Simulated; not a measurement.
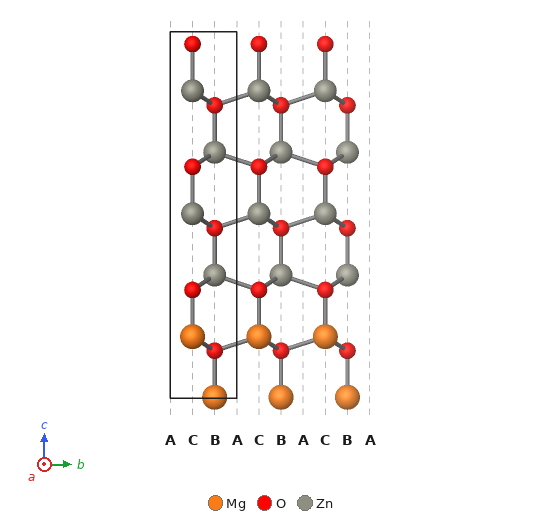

The picture looks along a close-packed row of the hexagonal mesh; c points upwards. The dashed lines mark the three columns A (0, 0), B (1/3, 2/3) and C (2/3, 1/3). The sequence starts with the first layer at or above the cell's origin.

MgZn₂O₃ (space group P3m1, No. 156). Coordinates: coordinates from a relaxation with DFT PBE, scalar-relativistic, plane waves, PAW.

### Read off the stacking sequence over one period.

Mg(B) – O(B) – Mg(C) – O(C) – Zn(B) – O(B) – Zn(C) – O(C) – Zn(B) – O(B) – Zn(C) – O(C) (twelve layers in 15.73 Å).

### How are the O layers alone stacked?

O layers alone: BCBCBC, the hexagonal close-packed type.

### Which positions between or in the O layers do the other atoms fill?

Mg: two tetrahedral sites; Zn: four tetrahedral sites, counted in one hexagonal cell.

Cost: a run of the PBE cell relaxation behind this (12 atoms in its input) needed 3.3 min of wall time on 2 threads of Arm Neoverse V1, with a peak memory of 0.59 GiB. The host was shared, so the time is rough. The program was a development build.
